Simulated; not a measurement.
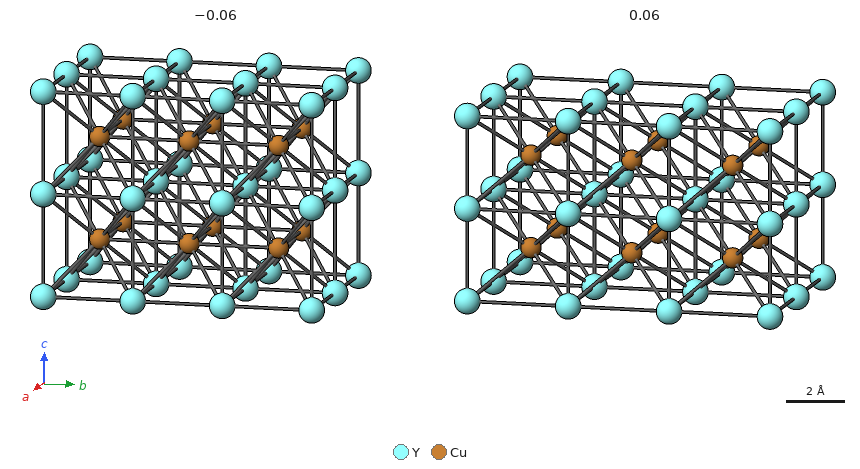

Solid YCu (set up in Pm-3m), under biaxial strain in the a–b plane (c relaxed, atoms fixed by symmetry), with energies (extrapolated to zero smearing) counted from the relaxed crystal, which is the row at zero. The picture shows the first and the last member. A ball-and-stick model of the cell of the calculation, repeated 2 × 3 × 2 with one cell outlined, seen slightly off an axis.

Computed with an electronic-structure code: DFT PBEsol, scalar-relativistic, plane waves, PAW. Settings: plane-wave cutoff 420 eV; k-point mesh 12 × 12 × 12; occupations gaussian; smearing width 0.1 eV; no spin polarisation; force threshold 0.008 eV/Å.

```json
{"strain": "−0.06", "energy (meV/atom)": "61.76", "a (Å)": "3.219", "c (Å)": "3.638"}
{"strain": "−0.04", "energy (meV/atom)": "27.30", "a (Å)": "3.287", "c (Å)": "3.560"}
{"strain": "−0.02", "energy (meV/atom)": "7.14", "a (Å)": "3.356", "c (Å)": "3.488"}
{"strain": "0.0", "energy (meV/atom)": "0.00", "a (Å)": "3.424", "c (Å)": "3.424"}
{"strain": "0.02", "energy (meV/atom)": "?", "a (Å)": "?", "c (Å)": "?"}
{"strain": "0.04", "energy (meV/atom)": "27.57", "a (Å)": "3.561", "c (Å)": "3.327"}
{"strain": "0.06", "energy (meV/atom)": "59.91", "a (Å)": "3.630", "c (Å)": "3.284"}
```

**Fill in the missing row.**

A parabola through three neighbouring rows (0.0, 0.04, 0.06) gives, with Lagrange weights, (0.3333)(0.00) + (1.0000)(27.57) + (−0.3333)(59.91) = 7.60 meV/atom. The calculation gives 7.37 meV/atom (a = 3.493 Å, c = 3.375 Å). The estimate is 0.23 meV/atom too high. From the first member to the last: Y–Y 3.219 → 3.630 Å, Cu–Cu 3.219 → 3.630 Å, Y–Y 3.638 → 3.284 Å.

The whole series:

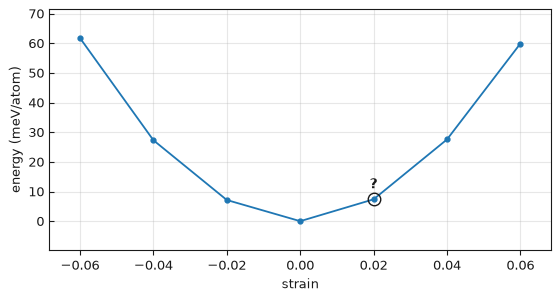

Wall times with 2 atoms in the input, where recorded: PBEsol single point, 2.7 s; PBEsol cell relaxation (6 runs), 26 to 33 s each. They ran on one thread (processor not recorded). Launch command: `dft run input.yaml --threads 1 --pin off --max-ram 1331MiB --backend cpu --events-out ev --progress --plain --runs-dir out`. Each time covers all that its run computed. The program was a development build.
